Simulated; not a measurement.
Field-gradient calculation of LaPO4 (part 2 of 2)

LaPO4 (P2₁/c, 24 atoms in the cell); DFT, PBE, plane waves, PAW, no spin polarisation; cutoff 420 eV, 3×2×3 k-mesh, Fermi–Dirac smearing of 0.02 eV. The structure derives from an entry of the Crystallography Open Database. The settings are looser than a standard set-up, so the numbers are not reference values.

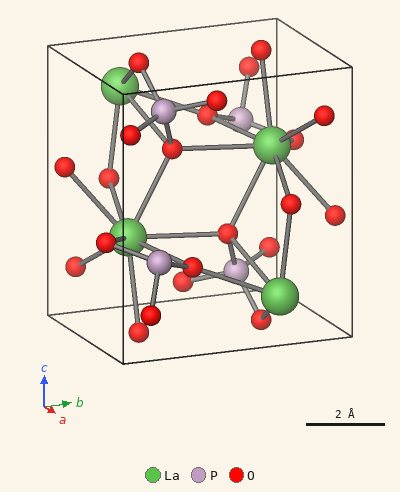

Figure 1. The structure (ball-and-stick view of the reduced cell, seen slightly off an axis).

Output, continued:
```
  k-point 0: bands = ["-22.4013", "-22.3468", "-22.3344", "-22.3342", "-12.6778", "-12.5518", "-12.5401", "-12.5233", "-10.5499", "-10.5437", "-10.5339", "-10.4275", "-10.3050", "-10.2576", "-10.0614", "-10.0572", "-10.0453", "-9.8574", "-9.8137", "-9.7614", "-6.1051", "-6.0279", "-6.0098", "-5.9078", "-5.9074", "-5.8879", "-5.8674", "-5.8020", "-5.7249", "-5.7179", "-5.5362", "-5.5100", "0.0471", "0.5893", "0.6577", "0.7732", "2.1744", "2.2959", "2.3474", "2.5240", "2.7922", "2.8000", "2.8026", "2.8161", "2.9768", "3.1236", "3.1736", "3.5020", "4.3310", "4.4212", "4.5183", "4.5335", "4.6012", "4.7625", "4.9198", "5.1315", "5.2016", "5.2458", "5.4566", "5.5426", "5.6771", "5.7338", "5.7618", "5.9248", "6.0177", "6.3616", "6.3864", "6.3951", "6.5038", "6.5517", "6.5934", "6.7032", "6.8653", "6.9136", "7.0527", "7.0757", "7.1167", "7.2501", "7.2720", "7.4722", "12.2938", "12.3160", "12.3556", "12.3817", "12.3826", "12.4040", "12.4095", "12.4168", "12.4201", "12.4528", "12.4604", "12.4778", "12.4838", "12.4926", "12.4998", "12.5351", "12.5374", "12.5386", "12.5461", "12.5592", "12.5614", "12.5780", "12.5872", "12.5970"]
  k-point 1: bands = ["-22.3878", "-22.3607", "-22.3341", "-22.3338", "-12.6815", "-12.6287", "-12.5395", "-12.5231", "-10.5402", "-10.4876", "-10.4540", "-10.4149", "-10.3993", "-10.2043", "-10.1772", "-10.0229", "-9.9495", "-9.9170", "-9.7442", "-9.6826", "-6.1495", "-6.1057", "-6.0456", "-5.9781", "-5.9244", "-5.8540", "-5.8459", "-5.7750", "-5.7672", "-5.6980", "-5.6087", "-5.5285", "0.3193", "0.6434", "0.6896", "0.7168", "2.2252", "2.3352", "2.3907", "2.5308", "2.6408", "2.6747", "2.7016", "2.7205", "2.9554", "3.2545", "3.3109", "3.3265", "4.3569", "4.3846", "4.5856", "4.6037", "4.7490", "4.8217", "4.9286", "5.0982", "5.1482", "5.3686", "5.3730", "5.5929", "5.6063", "5.7129", "5.7404", "5.9704", "5.9801", "6.0577", "6.2781", "6.3124", "6.5835", "6.5907", "6.7501", "6.8263", "6.8730", "6.8795", "7.0522", "7.0598", "7.1021", "7.2040", "7.3455", "7.3917", "12.2996", "12.3143", "12.3662", "12.3789", "12.3864", "12.3912", "12.4127", "12.4288", "12.4339", "12.4445", "12.4546", "12.4578", "12.4820", "12.4848", "12.5070", "12.5201", "12.5360", "12.5516", "12.5546", "12.5562", "12.5750", "12.5803", "12.6144", "12.6208"]
  k-point 2: bands = ["-22.3731", "-22.3731", "-22.3352", "-22.3352", "-12.6789", "-12.6789", "-12.5110", "-12.5110", "-10.6383", "-10.6383", "-10.4147", "-10.4147", "-10.2793", "-10.2793", "-9.9656", "-9.9656", "-9.8966", "-9.8966", "-9.7473", "-9.7473", "-6.1211", "-6.1211", "-6.0973", "-6.0973", "-6.0295", "-6.0295", "-5.7549", "-5.7549", "-5.7275", "-5.7275", "-5.5313", "-5.5313", "0.6012", "0.6012", "0.7529", "0.7529", "2.2256", "2.2256", "2.5085", "2.5085", "2.6071", "2.6071", "2.8187", "2.8187", "3.1515", "3.1515", "3.4617", "3.4617", "4.3534", "4.3534", "4.4665", "4.4665", "4.8451", "4.8451", "4.9539", "4.9539", "5.2925", "5.2925", "5.3635", "5.3635", "5.4460", "5.4460", "5.8011", "5.8011", "6.1737", "6.1737", "6.2845", "6.2845", "6.6220", "6.6220", "6.6805", "6.6805", "6.8125", "6.8125", "6.9437", "6.9437", "7.2681", "7.2681", "7.3956", "7.3956", "12.3283", "12.3283", "12.3706", "12.3706", "12.3855", "12.3855", "12.3996", "12.3996", "12.4358", "12.4358", "12.4715", "12.4715", "12.4884", "12.4884", "12.5087", "12.5087", "12.5235", "12.5235", "12.5515", "12.5515", "12.5732", "12.5732", "12.5986", "12.5986"]
  k-point 9: bands = ["-22.3681", "-22.3681", "-22.3391", "-22.3391", "-12.7394", "-12.7394", "-12.6086", "-12.6086", "-10.4481", "-10.4481", "-10.2743", "-10.2743", "-10.2283", "-10.2283", "-9.9770", "-9.9770", "-9.8811", "-9.8811", "-9.7986", "-9.7986", "-6.0888", "-6.0888", "-6.0709", "-6.0709", "-6.0369", "-6.0369", "-5.8766", "-5.8766", "-5.8375", "-5.8375", "-5.6969", "-5.6969", "0.5582", "0.5582", "0.8907", "0.8907", "2.4323", "2.4323", "2.6379", "2.6379", "2.7423", "2.7423", "2.8980", "2.8980", "3.0293", "3.0293", "3.1988", "3.1988", "4.5784", "4.5784", "4.7182", "4.7182", "4.8360", "4.8360", "4.9848", "4.9848", "5.1420", "5.1420", "5.3769", "5.3769", "5.5184", "5.5184", "5.7467", "5.7467", "5.9334", "5.9334", "6.1548", "6.1548", "6.4280", "6.4280", "6.6274", "6.6274", "6.7731", "6.7731", "6.9773", "6.9773", "7.1984", "7.1984", "7.4445", "7.4445", "12.3137", "12.3137", "12.3338", "12.3338", "12.3912", "12.3912", "12.4277", "12.4277", "12.4450", "12.4450", "12.4547", "12.4547", "12.4921", "12.4921", "12.5152", "12.5152", "12.5220", "12.5220", "12.5469", "12.5469", "12.5606", "12.5606", "12.5946", "12.5946"]
--- Löwdin populations: 24 sites ---
  site symbol       q [e]
     0     La      9.8786
     1     La      9.8786
     2     La      9.8786
     3     La      9.8786
     4      P      2.8464
     5      P      2.8464
     6      P      2.8464
     7      P      2.8464
     8      O      6.7131
     9      O      6.7131
    10      O      6.7131
    11      O      6.7131
    12      O      6.7202
    13      O      6.7202
    14      O      6.7202
    15      O      6.7202
    16      O      6.7164
    17      O      6.7164
    18      O      6.7164
    19      O      6.7164
    20      O      6.6995
    21      O      6.6995
    22      O      6.6995
    23      O      6.6995
  spilling = 0.010645 (of n_electrons = 160.000000)
```

File populations.tsv:
```
# site	symbol	l	j	q
# orbitals = lowdin
# n_electrons = 160.000000
# spilling = 0.010645
# projection_atom_La: [Kr 4d10] 4f0 5s2 5p6 5d1 6s2
0	La	0_5S	-	1.956454
0	La	0_6S	-	0.318471
0	La	1_5P	-	5.969985
0	La	2_5D	-	1.381145
0	La	3_4F	-	0.252528
1	La	0_5S	-	1.956454
1	La	0_6S	-	0.318471
1	La	1_5P	-	5.969985
1	La	2_5D	-	1.381145
1	La	3_4F	-	0.252528
2	La	0_5S	-	1.956454
2	La	0_6S	-	0.318471
2	La	1_5P	-	5.969985
2	La	2_5D	-	1.381145
2	La	3_4F	-	0.252528
3	La	0_5S	-	1.956454
3	La	0_6S	-	0.318471
3	La	1_5P	-	5.969985
3	La	2_5D	-	1.381145
3	La	3_4F	-	0.252528
4	P	0_3S	-	0.779626
4	P	1_3P	-	2.066737
5	P	0_3S	-	0.779626
5	P	1_3P	-	2.066737
6	P	0_3S	-	0.779626
6	P	1_3P	-	2.066737
7	P	0_3S	-	0.779626
7	P	1_3P	-	2.066737
8	O	0_2S	-	1.672731
8	O	1_2P	-	5.040376
9	O	0_2S	-	1.672731
9	O	1_2P	-	5.040376
10	O	0_2S	-	1.672731
10	O	1_2P	-	5.040376
11	O	0_2S	-	1.672731
11	O	1_2P	-	5.040376
12	O	0_2S	-	1.690209
12	O	1_2P	-	5.030036
13	O	0_2S	-	1.690209
13	O	1_2P	-	5.030036
14	O	0_2S	-	1.690209
14	O	1_2P	-	5.030036
15	O	0_2S	-	1.690209
15	O	1_2P	-	5.030036
16	O	0_2S	-	1.685420
16	O	1_2P	-	5.030975
17	O	0_2S	-	1.685420
17	O	1_2P	-	5.030975
18	O	0_2S	-	1.685420
18	O	1_2P	-	5.030975
19	O	0_2S	-	1.685420
19	O	1_2P	-	5.030975
20	O	0_2S	-	1.676978
20	O	1_2P	-	5.022531
21	O	0_2S	-	1.676978
21	O	1_2P	-	5.022531
22	O	0_2S	-	1.676978
22	O	1_2P	-	5.022531
23	O	0_2S	-	1.676978
23	O	1_2P	-	5.022531
```

The run was set up as follows.

The input:
```yaml
crystal:
  lattice:
    - [6.5034, 0.0, 0.0]
    - [0.0, 7.0705, 0.0]
    - [-4.9353423705, 0.0, 6.648898778]
  atoms:
    - { symbol: La, position: [0.81914, 0.16033, 0.71846] }
    - { symbol: La, position: [0.18086, 0.66033, 0.78154] }
    - { symbol: La, position: [0.18086, 0.83967, 0.28154] }
    - { symbol: La, position: [0.81914, 0.33967, 0.21846] }
    - { symbol: P, position: [0.3074, 0.1639, 0.6953] }
    - { symbol: P, position: [0.6926, 0.6639, 0.8047] }
    - { symbol: P, position: [0.6926, 0.8361, 0.3047] }
    - { symbol: P, position: [0.3074, 0.3361, 0.1953] }
    - { symbol: O, position: [0.1974, 0.0077, 0.7497] }
    - { symbol: O, position: [0.8026, 0.5077, 0.7503] }
    - { symbol: O, position: [0.8026, 0.9923, 0.2503] }
    - { symbol: O, position: [0.1974, 0.4923, 0.2497] }
    - { symbol: O, position: [0.1165, 0.3315, 0.6201] }
    - { symbol: O, position: [0.8835, 0.8315, 0.8799] }
    - { symbol: O, position: [0.8835, 0.6685, 0.3799] }
    - { symbol: O, position: [0.1165, 0.1685, 0.1201] }
    - { symbol: O, position: [0.327, 0.1071, 0.5252] }
    - { symbol: O, position: [0.673, 0.6071, 0.9748] }
    - { symbol: O, position: [0.673, 0.8929, 0.4748] }
    - { symbol: O, position: [0.327, 0.3929, 0.0252] }
    - { symbol: O, position: [0.5824, 0.2168, 0.8723] }
    - { symbol: O, position: [0.4176, 0.7168, 0.6277] }
    - { symbol: O, position: [0.4176, 0.7832, 0.1277] }
    - { symbol: O, position: [0.5824, 0.2832, 0.3723] }
kpoints:
  mp_grid: { grid: [3, 2, 3] }
scf:
  occupations: { method: fermi_dirac, width: 0.02 }
  eigensolver: { kind: davidson }
hamiltonian:
  xc: pbe
  pseudopotentials: { kind: paw }
output:
  forces: true
  stress: true
  populations: true
  efg:
    quadrupole_moments_barn: { La: 0.206, O: -0.02558 }
    contact_densities: true
basis:
  ecutrho_ratio: 6
```

Command:
```bash
dft run input.yaml --threads 1 --pin off --max-ram 3072MiB --backend cpu --events-out ev --progress --plain --runs-dir out
```

Summary:

```tsv
quantity	value
outcome	converged
space group (tolerance 0.01 Å)	P2₁/c (14)
electrons treated	160
free energy	−37134.7276 eV
Fermi energy	9.895 eV
gap on the k-point mesh	4.72 eV
pressure	5.66 GPa
field gradient V_zz (10²¹ V/m²)	La 10.11, La 10.11, La 10.11, La 10.11, P −0.91, P −0.91, P −0.91, P −0.91 (the first 8 of 24 sites)
largest force (length of the vector)	1.194 eV/Å
hardware	1 thread of Intel Xeon @ 2.50GHz (Skylake/Cascade Lake), 128 GiB of memory available, shared host
wall time	62 s
peak memory	1 GiB
```

Notes:

Settings noted for this run: scf.eigensolver.kind = "davidson", basis.ecutrho_ratio = 6, kpoints.mp_grid.grid = [3, 2, 3]. These settings are looser than, or depart from, a standard set-up, so the numbers are not reference values for this system. The program warns: the field gradients leave out spin–orbit coupling.
